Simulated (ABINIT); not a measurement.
## ZrSeS: optical-spectrum calculation (part 2 of 2)

Continued. System: ZrSeS (3 atoms in the cell). Method: Kohn-Sham DFT of a periodic cell, PBEsol, PseudoDojo NC SR PBEsol v0.4.1 standard, no spin polarisation (ABINIT 10.8.3); cutoff 1170.09 eV, 8×8×6 k-mesh, fixed occupations. The structure derives from a Materials Project entry.

Geometry of the input (Å; fractional positions):
```
3.7500  0.0000  0.0000
-1.8750  3.2476  0.0000
0.0000  0.0000  6.2348
Zr 0.0000  0.0000  0.0125
Se 0.6667  0.3333  0.7534
S  0.3333  0.6667  0.2341
```

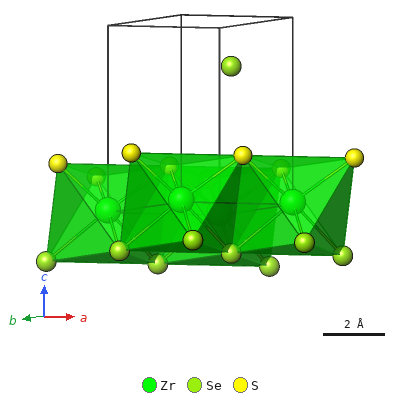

Fig. 1: The structure (polyhedral view of the cell of the calculation, seen at an oblique angle; polyhedra are completed across the faces of the cell). An atom can appear more than once, as a periodic image.

### The program's output, continued
```
     iter   Etot(hartree)      deltaE(h)  residm     vres2
 ETOT  1  -179.53133345969    -1.795E+02 2.271E+00 2.131E+03
 ETOT  2  -182.41498423863    -2.884E+00 6.583E-02 7.191E+03
 ETOT  3  -182.78334552216    -3.684E-01 2.666E-03 1.367E+03
 ETOT  4  -182.85232180420    -6.898E-02 9.618E-04 4.022E+02
 ETOT  5  -182.88178140501    -2.946E-02 1.140E-03 1.303E+01
 ETOT  6  -182.88259405699    -8.127E-04 5.810E-05 2.170E+00
 ETOT  7  -182.88277482877    -1.808E-04 2.119E-05 1.196E-01
 ETOT  8  -182.88278755756    -1.273E-05 4.656E-06 1.040E-01
 ETOT  9  -182.88278985838    -2.301E-06 1.575E-06 7.709E-02
 ETOT 10  -182.88279610980    -6.251E-06 6.060E-07 2.147E-03
 ETOT 11  -182.88279633919    -2.294E-07 1.812E-07 2.310E-04
 ETOT 12  -182.88279636269    -2.349E-08 7.915E-08 6.542E-05
 ETOT 13  -182.88279637094    -8.251E-09 2.668E-08 3.970E-06
 ETOT 14  -182.88279637236    -1.421E-09 1.274E-08 1.156E-07
 ETOT 15  -182.88279637273    -3.660E-10 4.283E-09 3.728E-08
 ETOT 16  -182.88279637285    -1.264E-10 2.166E-09 5.877E-09
 ETOT 17  -182.88279637290    -4.519E-11 7.083E-10 1.255E-09
 ETOT 18  -182.88279637292    -1.722E-11 3.713E-10 7.801E-10
 ETOT 19  -182.88279637292    -5.627E-12 1.181E-10 4.675E-11
 ETOT 20  -182.88279637293    -9.095E-12 6.376E-11 9.573E-11
 ETOT 21  -182.88279637293    -1.990E-12 1.977E-11 1.344E-10
 ETOT 22  -182.88279637293     4.690E-12 1.074E-11 6.409E-11
 ETOT 23  -182.88279637293    -1.677E-12 2.887E-12 1.164E-11
 ETOT 24  -182.88279637293     6.253E-13 1.338E-12 1.561E-11
 ETOT 25  -182.88279637292     6.565E-12 5.345E-13 3.992E-12
 ETOT 26  -182.88279637293    -3.865E-12 2.777E-13 3.623E-12
 ETOT 27  -182.88279637293    -2.188E-12 1.004E-13 1.858E-12
 ETOT 28  -182.88279637293    -1.535E-12 5.130E-14 1.674E-12
 ETOT 29  -182.88279637293     0.000E+00 1.844E-14 9.712E-13

 At SCF step   29       vres2   =  9.71E-13 < tolvrs=  1.00E-12 =>converged.

 Cartesian components of stress tensor (hartree/bohr^3)
  sigma(1 1)=  1.00836103E-04  sigma(3 2)=  0.00000000E+00
  sigma(2 2)=  1.00836103E-04  sigma(3 1)=  0.00000000E+00
  sigma(3 3)=  4.43822385E-05  sigma(2 1)= -6.07289632E-14

--- !ResultsGS
iteration_state: {dtset: 1, }
comment   : Summary of ground state results
lattice_vectors:
- [  7.0865180,   0.0000000,   0.0000000, ]
- [ -3.5432590,   6.1371046,   0.0000000, ]
- [  0.0000000,   0.0000000,  11.7821039, ]
lattice_lengths: [   7.08652,    7.08652,   11.78210, ]
lattice_angles: [ 90.000,  90.000, 120.000, ] # degrees, (23, 13, 12)
lattice_volume:   5.1241198E+02
convergence: {deltae:  0.000E+00, res2:  9.712E-13, residm:  1.844E-14, diffor: null, }
etotal    :  -1.82882796E+02
entropy   :   0.00000000E+00
fermie    :   1.65026748E-01
cartesian_stress_tensor: # hartree/bohr^3
- [  1.00836103E-04,  -6.07289632E-14,   0.00000000E+00, ]
- [ -6.07289632E-14,   1.00836103E-04,   0.00000000E+00, ]
- [  0.00000000E+00,   0.00000000E+00,   4.43822385E-05, ]
pressure_GPa:  -2.4131E+00
xred      :
- [  0.0000E+00,   0.0000E+00,   1.2510E-02, Zr]
- [  6.6667E-01,   3.3333E-01,   7.5338E-01, Se]
- [  3.3333E-01,   6.6667E-01,   2.3411E-01,  S]
cartesian_forces: # hartree/bohr
- [ -0.00000000E+00,  -0.00000000E+00,   1.65562012E-03, ]
- [ -0.00000000E+00,  -0.00000000E+00,   1.67576736E-03, ]
- [ -0.00000000E+00,  -0.00000000E+00,  -3.33138747E-03, ]
force_length_stats: {min:   1.65562012E-03, max:   3.33138747E-03, mean:   2.22092498E-03, }
...

 Integrated electronic density in atomic spheres:
 ------------------------------------------------
 Atom  Sphere_radius  Integrated_density
    1        2.00000          8.29318654
    2        2.00000         13.25148881
    3        2.00000          3.91372679
================================================================================

 ----iterations are completed or convergence reached----

 Mean square residual over all n,k,spin=   61.823E-18; max=  18.439E-15
 reduced coordinates (array xred) for    3 atoms
       0.000000000000      0.000000000000      0.012509550000
       0.666666666667      0.333333333333      0.753378430000
       0.333333333333      0.666666666667      0.234112030000
 rms dE/dt=  1.6024E-02; max dE/dt=  3.9227E-02; dE/dt below (all hartree)
    1       0.000000000000      0.000000000000     -0.019530844044
    2       0.000000000000      0.000000000000     -0.019768220889
    3       0.000000000000      0.000000000000      0.039226597693

 cartesian coordinates (angstrom) at end:
    1      0.00000000000000     0.00000000000000     0.07799480366391
    2      1.87501191568940     1.08253863425612     4.69717957340408
    3      0.00000000001764     2.16507726851223     1.45964657523333

 cartesian forces (hartree/bohr) at end:
    1     -0.00000000000000    -0.00000000000000     0.00165562011844
    2     -0.00000000000000    -0.00000000000000     0.00167576735582
    3     -0.00000000000000    -0.00000000000000    -0.00333138747426
 frms,max,avg= 1.3600415E-03 3.3313875E-03   0.000E+00  0.000E+00  2.050E-06 h/b

 cartesian forces (eV/Angstrom) at end:
    1     -0.00000000000000    -0.00000000000000     0.08513540950338
    2     -0.00000000000000    -0.00000000000000     0.08617142210412
    3     -0.00000000000000    -0.00000000000000    -0.17130683160749
 frms,max,avg= 6.9936147E-02 1.7130683E-01   0.000E+00  0.000E+00  1.054E-04 e/A
 length scales=  7.086518006900  7.086518006800 11.782103926100 bohr
              =  3.750023831361  3.750023831308  6.234820889953 angstroms
 Fermi (or HOMO) energy (hartree) =   0.16503   Average Vxc (hartree)=  -0.36023
 Eigenvalues (hartree) for nkpt=  45  k points:
 kpt#   1, nband= 17, wtk=  0.00521, kpt=  0.0000  0.0000  0.0833 (reduced coord)
  -1.64302   -1.54990   -1.54990   -1.54941   -1.54941   -1.54909   -0.83740   -0.83290
  -0.83290   -0.30919   -0.26385    0.00242    0.05884    0.05884    0.15322    0.16503
   0.16503
 prteigrs : prtvol=0 or 1, do not print more k-points.

--- !EnergyTerms
iteration_state     : {dtset: 1, }
comment             : Components of total free energy in Hartree
kinetic             :  9.64279639566846E+01
hartree             :  5.82013872120849E+01
xc                  : -3.70550379791133E+01
Ewald energy        : -9.56094251747048E+01
psp_core            :  3.76781601457671E+00
local_psp           : -1.62932332840376E+02
non_local_psp       : -4.56831675620811E+01
total_energy        : -1.82882796372929E+02
total_energy_eV     : -4.97649440984887E+03
band_energy         : -2.39978901281158E+01
...

 Cartesian components of stress tensor (hartree/bohr^3)
  sigma(1 1)=  1.00836103E-04  sigma(3 2)=  0.00000000E+00
  sigma(2 2)=  1.00836103E-04  sigma(3 1)=  0.00000000E+00
  sigma(3 3)=  4.43822385E-05  sigma(2 1)= -6.07289632E-14

-Cartesian components of stress tensor (GPa)         [Pressure= -2.4131E+00 GPa]
- sigma(1 1)=  2.96670058E+00  sigma(3 2)=  0.00000000E+00
- sigma(2 2)=  2.96670058E+00  sigma(3 1)=  0.00000000E+00
- sigma(3 3)=  1.30577054E+00  sigma(2 1)= -1.78670778E-09

================================================================================
== DATASET  2 ==================================================================

--- !DatasetInfo
iteration_state: {dtset: 2, }
dimensions: {natom: 3, nkpt: 45, mband: 33, nsppol: 1, nspinor: 1, nspden: 1, mpw: 6940, }
cutoff_energies: {ecut:  43.0, pawecutdg:  -1.0, }
electrons: {nelect:   3.40000000E+01, charge:   0.00000000E+00, occopt:   1.00000000E+00, tsmear:   1.00000000E-02, }
meta: {optdriver: 0, ionmov: 0, optcell: 0, iscf: -2, paral_kgb: 0, }
...

 mkfilename : getden/=0, take file _DEN from output of DATASET   1.

 Real(R)+Recip(G) space primitive vectors, cartesian coordinates (Bohr,Bohr^-1):
 R(1)=  7.0865180  0.0000000  0.0000000  G(1)=  0.1411130  0.0814716  0.0000000
 R(2)= -3.5432590  6.1371046  0.0000000  G(2)=  0.0000000  0.1629433  0.0000000
 R(3)=  0.0000000  0.0000000 11.7821039  G(3)=  0.0000000  0.0000000  0.0848745
 Unit cell volume ucvol=  5.1241198E+02 bohr^3
 Angles (23,13,12)=  9.00000000E+01  9.00000000E+01  1.20000000E+02 degrees

 getcut: wavevector=  0.0000  0.0000  0.0000  ngfft=  45  45  72
         ecut(hartree)=     43.000   => boxcut(ratio)=   2.07019
--------------------------------------------------------------------------------

================================================================================
 Non-SCF case, kpt    1 (  0.00000  0.00000  0.08333), residuals and eigenvalues=
  4.50E-13  9.16E-13  2.83E-13  9.53E-13  1.63E-13  2.33E-13  7.84E-13  5.59E-13
  4.42E-13  6.48E-13  3.77E-13  3.69E-13  5.80E-13  4.68E-13  3.83E-13  9.02E-13
  9.41E-13  9.41E-13  9.20E-13  3.34E-13  3.67E-13  3.10E-13  9.57E-13  4.26E-13
  6.09E-13  8.47E-13  5.13E-13  9.58E-13  7.31E-13  1.15E-12  1.27E-11  7.56E-10
  9.78E-10
 -1.6430E+00 -1.5499E+00 -1.5499E+00 -1.5494E+00 -1.5494E+00 -1.5491E+00
 -8.3740E-01 -8.3290E-01 -8.3290E-01 -3.0919E-01 -2.6385E-01  2.4193E-03
  5.8837E-02  5.8837E-02  1.5322E-01  1.6503E-01  1.6503E-01  2.0989E-01
  2.0989E-01  2.3721E-01  3.3542E-01  3.3542E-01  3.4521E-01  3.6569E-01
  5.0257E-01  5.0257E-01  5.5810E-01  6.0849E-01  6.4276E-01  6.4886E-01
  6.4886E-01  6.7488E-01  6.7488E-01
 prteigrs : prtvol=0 or 1, do not print more k-points.

--- !ResultsGS
iteration_state: {dtset: 2, }
comment   : Summary of ground state results
lattice_vectors:
- [  7.0865180,   0.0000000,   0.0000000, ]
- [ -3.5432590,   6.1371046,   0.0000000, ]
- [  0.0000000,   0.0000000,  11.7821039, ]
lattice_lengths: [   7.08652,    7.08652,   11.78210, ]
lattice_angles: [ 90.000,  90.000, 120.000, ] # degrees, (23, 13, 12)
lattice_volume:   5.1241198E+02
convergence: {deltae:  0.000E+00, res2:  0.000E+00, residm:  9.993E-13, diffor:  0.000E+00, }
etotal    :  -1.82882796E+02
entropy   :   0.00000000E+00
fermie    :   1.65026748E-01
cartesian_stress_tensor: null
pressure_GPa: null
xred      :
- [  0.0000E+00,   0.0000E+00,   1.2510E-02, Zr]
- [  6.6667E-01,   3.3333E-01,   7.5338E-01, Se]
- [  3.3333E-01,   6.6667E-01,   2.3411E-01,  S]
cartesian_forces: null
force_length_stats: {min: null, max: null, mean: null, }
...

 Integrated electronic density in atomic spheres:
 ------------------------------------------------
 Atom  Sphere_radius  Integrated_density
    1        2.00000          8.29318654
    2        2.00000         13.25148881
    3        2.00000          3.91372679
================================================================================

 ----iterations are completed or convergence reached----

 Mean square residual over all n,k,spin=   56.544E-14; max=  99.926E-14
 reduced coordinates (array xred) for    3 atoms
       0.000000000000      0.000000000000      0.012509550000
       0.666666666667      0.333333333333      0.753378430000
       0.333333333333      0.666666666667      0.234112030000

 cartesian coordinates (angstrom) at end:
    1      0.00000000000000     0.00000000000000     0.07799480366391
    2      1.87501191568940     1.08253863425612     4.69717957340408
    3      0.00000000001764     2.16507726851223     1.45964657523333
 length scales=  7.086518006900  7.086518006800 11.782103926100 bohr
              =  3.750023831361  3.750023831308  6.234820889953 angstroms
 Eigenvalues (hartree) for nkpt=  45  k points:
 kpt#   1, nband= 33, wtk=  0.00521, kpt=  0.0000  0.0000  0.0833 (reduced coord)
  -1.64302   -1.54990   -1.54990   -1.54941   -1.54941   -1.54909   -0.83740   -0.83290
  -0.83290   -0.30919   -0.26385    0.00242    0.05884    0.05884    0.15322    0.16503
   0.16503    0.20989    0.20989    0.23721    0.33542    0.33542    0.34521    0.36569
   0.50257    0.50257    0.55810    0.60849    0.64276    0.64886    0.64886    0.67488
   0.67488
 prteigrs : prtvol=0 or 1, do not print more k-points.

================================================================================
== DATASET  3 ==================================================================

--- !DatasetInfo
iteration_state: {dtset: 3, }
dimensions: {natom: 3, nkpt: 45, mband: 29, nsppol: 1, nspinor: 1, nspden: 1, mpw: 6940, }
cutoff_energies: {ecut:  43.0, pawecutdg:  -1.0, }
electrons: {nelect:   3.40000000E+01, charge:   0.00000000E+00, occopt:   1.00000000E+00, tsmear:   1.00000000E-02, }
meta: {optdriver: 8, wfk_task: 7, }
...

 mkfilename : getwfk/=0, take file _WFK from output of DATASET   2.

--------------------------------------------------------------------------------

 Computation of velocity matrix elements (DDK)

 Parameters extracted from the Abinit header:
    ecut:     43.0
    nkpt:    384
    mband:   33
    nsppol:  1
    nspinor: 1
    useylm:  0
    inclvkb: 2
    bmin: 1, bmax: 33
    Computing diagonal and off-diagonal matrix elements
    Between band index bmin: 1, bmax: 33

== END DATASET(S) ==============================================================
================================================================================

 -outvars: echo values of variables after computation  --------
            acell      7.0865180069E+00  7.0865180068E+00  1.1782103926E+01 Bohr
           etotal1    -1.8288279637E+02
           etotal3     0.0000000000E+00
            fcart1    -0.0000000000E+00 -0.0000000000E+00  1.6556201184E-03
                      -0.0000000000E+00 -0.0000000000E+00  1.6757673558E-03
                      -0.0000000000E+00 -0.0000000000E+00 -3.3313874743E-03
            fcart3     0.0000000000E+00  0.0000000000E+00  0.0000000000E+00
                       0.0000000000E+00  0.0000000000E+00  0.0000000000E+00
                       0.0000000000E+00  0.0000000000E+00  0.0000000000E+00
            rprim      1.0000000000E+00  0.0000000000E+00  0.0000000000E+00
                      -5.0000000000E-01  8.6602540380E-01  0.0000000000E+00
                       0.0000000000E+00  0.0000000000E+00  1.0000000000E+00
           strten1     1.0083610328E-04  1.0083610322E-04  4.4382238466E-05
                       0.0000000000E+00  0.0000000000E+00 -6.0728963200E-14
           strten3     0.0000000000E+00  0.0000000000E+00  0.0000000000E+00
                       0.0000000000E+00  0.0000000000E+00  0.0000000000E+00
           xangst      0.0000000000E+00  0.0000000000E+00  7.7994803664E-02
                       1.8750119157E+00  1.0825386343E+00  4.6971795734E+00
                       1.7639223922E-11  2.1650772685E+00  1.4596465752E+00
             xred      0.0000000000E+00  0.0000000000E+00  1.2509550000E-02
                       6.6666666667E-01  3.3333333333E-01  7.5337843000E-01
                       3.3333333333E-01  6.6666666667E-01  2.3411203000E-01
 Calculation completed.
```

### Summary

```csv
quantity,value
outcome,converged
space group (tolerance 0.01 Å),P3m1 (156)
electrons treated,34
free energy,−4976.4944 eV
Fermi energy,4.491 eV
pressure,−2.41 GPa
largest force (length of the vector),0.171 eV/Å
hardware,"1 thread of Arm Neoverse V2, 24 GiB of memory available, shared host"
wall time,15 min
peak memory,1.4 GiB
```

### Remarks

Points of doubt noted for this run: second order with scissor.
